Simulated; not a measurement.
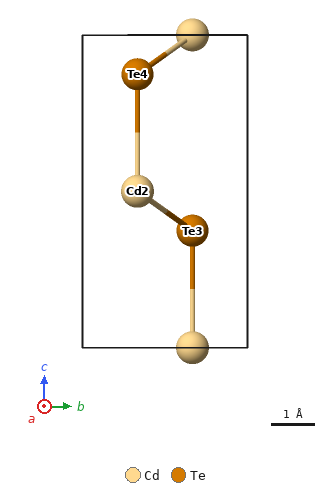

Fig. 1: The structure as given in the input (ball-and-stick view of the cell of the calculation, along the a axis; atoms are numbered from 1 in the order of the input).

**Mending a single-point calculation on CdTe**

System: CdTe (P6₃mc, 4 atoms in the cell).
Method of run A: DFT, LDA, plane waves, PAW, PAW set soft_1.

The structure derives from a Materials Project entry. Text and figures count atoms from 1; the logs count them from 0 in places.

Input, run A:
```yaml
crystal:
  lattice:
    - [4.524892415, 0.0, 0.0]
    - [-2.2624462075, 3.9186717808, 0.0]
    - [0.0, 0.0, 7.4285711712]
  atoms:
    - { symbol: Cd, position: [0.3333333333, 0.6666666667, 0.0004222571] }
    - { symbol: Cd, position: [0.6666666667, 0.3333333333, 0.5004222571] }
    - { symbol: Te, position: [0.3333333333, 0.6666666667, 0.3745777429] }
    - { symbol: Te, position: [0.6666666667, 0.3333333333, 0.8745777429] }
basis:
  ecutwfc: 420
kpoints:
  mp_grid: { grid: [9, 9, 4] }
hamiltonian:
  xc: lda
  pseudopotentials: { kind: paw, paw: { folder: soft_1 } }
scf:
  occupations: { method: fermi_dirac, width: 0.3 }
  n_extra_bands: 0
  max_iter: 50
output:
  forces: true
  eigenvalues: true
  stress: true
```

Command:
```bash
dft run input.yaml --threads 1 --pin off --max-ram 2048MiB --backend cpu --events-out ev --progress --plain --runs-dir out
```

Hardware: 1 thread of Arm Neoverse N1, 98 GiB of memory available, shared host.

Output (run A):
```
Error: inconsistent input (scf.n_extra_bands, scf.occupations.method): n_bands = 36 leaves no empty band above the 36 bands per channel that the deck's 72 electrons occupy, and the occupations search for the Fermi level (a smearing at a finite width, or tetrahedra): a level found among occupied bands alone can fill a metal as an insulator; raise scf.n_extra_bands until at least 37 bands are solved (omitted, it auto-derives to 48) (see scf.n_extra_bands in the input reference)
```

Question: What should be changed in this input?

Answer: The input was spoiled on purpose: too few bands (`scf.n_extra_bands` and `scf.occupations`). Smearing needs empty bands above the Fermi level. The program refused the input: “inconsistent input (scf.n_extra_bands, scf.occupations.method): n_bands = 36 leaves no empty band above the 36 bands per channel that the deck's 72 electrons occupy, and the occupations search for the Fermi level (a smearing at a finite width, or tetrahedra): a level found among occupied bands alone can fill a metal as an insulator …”

A run of the same system that converges differs from this input as follows (lines with − go, lines with + come):
```diff
-  occupations: { method: fermi_dirac, width: 0.3 }
-  n_extra_bands: 0
-  max_iter: 50
+  occupations: { method: gaussian, width: 0.05 }
```

Output, shortened to warnings, some set-up lines, iterations and results (run B):
```
Warning: [file] the record states the generating functional pbe (its physics header spells it `PBE`), which answers neither for hamiltonian.xc's functional nor for the lda family's — results may be inconsistent (PPs are generated against a specific XC)
Warning: [file] the record states the generating functional pbe (its physics header spells it `PBE`), which answers neither for hamiltonian.xc's functional nor for the lda family's — results may be inconsistent (PPs are generated against a specific XC)
Basis set: ecut = 420 eV, 2563 PW (Γ)
Symmetry: 12 space group operations
k-points: 36 of 324 (time reversal used)
Initial density: superposition of atomic densities (chi_scale 0.1, normalization cell, long waves kept (reshape's long-wave potential 0.00 eV rms))
[...]
SCF iter   1: F=—  HF=-29891.970394 eV  |F-HF|=—  |Δ(HF+E_count)|=         —  Δρ=1.88e-2  dr2=3.44e-1  ethr=3.10e-3  ⟨swp⟩=8.9  Hψ=6985  notcnv=0  defer=10
SCF iter   2: F=—  HF=-29891.884898 eV  |F-HF|=—  |Δ(HF+E_count)|=   8.55e-2  Δρ=9.50e-3  dr2=9.70e-2  ethr=4.78e-4  ⟨swp⟩=3.1  Hψ=3090  notcnv=0  defer=96
SCF iter   3: F=—  HF=-29891.874628 eV  |F-HF|=—  |Δ(HF+E_count)|=   1.03e-2  Δρ=3.22e-3  dr2=1.18e-2  ethr=1.35e-4  ⟨swp⟩=3.0  Hψ=2900  notcnv=0  defer=60
SCF iter   4: F=—  HF=-29891.872013 eV  |F-HF|=—  |Δ(HF+E_count)|=   2.61e-3  Δρ=6.44e-4  dr2=7.75e-4  ethr=1.64e-5  ⟨swp⟩=2.1  Hψ=2225  notcnv=0  defer=60
SCF iter   5: F=—  HF=-29891.872036 eV  |F-HF|=—  |Δ(HF+E_count)|=   2.29e-5  Δρ=2.47e-4  dr2=1.39e-4  ethr=1.08e-6  ⟨swp⟩=2.2  Hψ=2548  notcnv=0  defer=60
SCF iter   6: F=—  HF=-29891.872096 eV  |F-HF|=—  |Δ(HF+E_count)|=   5.94e-5  Δρ=5.28e-5  dr2=4.16e-6  ethr=1.93e-7  ⟨swp⟩=2.0  Hψ=1704  notcnv=0  defer=60
SCF iter   7: F=—  HF=-29891.872118 eV  |F-HF|=—  |Δ(HF+E_count)|=   2.24e-5  Δρ=8.32e-6  dr2=1.26e-7  ethr=5.78e-9  ⟨swp⟩=2.0  Hψ=2680  notcnv=0  defer=60
SCF iter   8: F=-29891.872118 eV  HF=-29891.872118 eV  |F-HF|=1.51e-9  |Δ(HF+E_count)|=   1.13e-7  Δρ=1.83e-6  dr2=6.38e-9  ethr=1.39e-10  ⟨swp⟩=11.1  Hψ=6759  notcnv=0
SCF 1 converged in 8 iterations: F = -29891.872118 eV  dr2 = 6.38e-9
SCF converged after 8 iterations
Free energy (F): -29891.872118 eV
Harris-Foulkes:  -29891.872118 eV  (|F-HF|=1.51e-9)
Internal energy: -29891.872118 eV  (E = F + TS)
E sigma→0 (E₀):  -29891.872118 eV
Fermi energy:    7.951768 eV
--- Per-component energies (eV) ---
  E_band       = -1573.134782
  E_kinetic    = 1230.488631
  E_local      = -11521.529209  (includes V_loc(G=0)·N_el)
  E_nonlocal   = 398.314600
  E_hartree    = 5418.014677
  E_xc         = -555.352228
  E_vxc        = -597.562559  (∫ρ·V_xc dr)
  E_paw        = -16966.686827  (= ΣΔE_a)
  E_vpaw       = -1918.879655  (= ΣTr[D̂ρ^β])
  E_aug_tail   = 0.000702  (compensation charges beyond the density's cutoff)
  E_ewald      = -7898.012887
  E_core_change = 2.890423  (= ΣΔE_core)
  E_smearing   = -0.000000  (= −TS)
  E_closure    = 0.000000  (closes the sum)
  Σ components = -29891.872118   (vs F -29891.872118, Δ=0.00e0)
--- Forces (eV/Å), atoms counted from 1 ---
  atom   1  Cd     0.00000000    -0.00000000     0.00047977
  atom   2  Cd     0.00000000     0.00000000     0.00047977
  atom   3  Te     0.00000000    -0.00000000    -0.00047301
  atom   4  Te    -0.00000000     0.00000000    -0.00047301
  max |Σ_I F_I| component: 1.35e-5 eV/Å
--- Stress (GPa, compression-positive) ---
       -0.015804       0.000000      -0.000000
       -0.000000      -0.015804       0.000000
       -0.000000       0.000000      -0.017572
  P = ⅓ Tr σ = -0.0164 GPa (-0.164 kbar)
```

The two runs side by side:

| quantity | run A | run B |
| --- | --- | --- |
| outcome | refused | converged |
| free energy per atom (eV) | – | −7472.9680 |
| gap on the mesh (eV) | – | 0.65 |
| pressure (GPa) | – | −0.02 |
| volume per atom (Å³) | – | 32.93 |
| largest force (eV/Å) | – | 0.000 |
| SCF iterations | – | 8 |
| irreducible k-points | – | 36 |
| plane waves at Γ | – | 2563 |

Notes on run B: Warnings of the run: the PAW datasets were made with another functional.
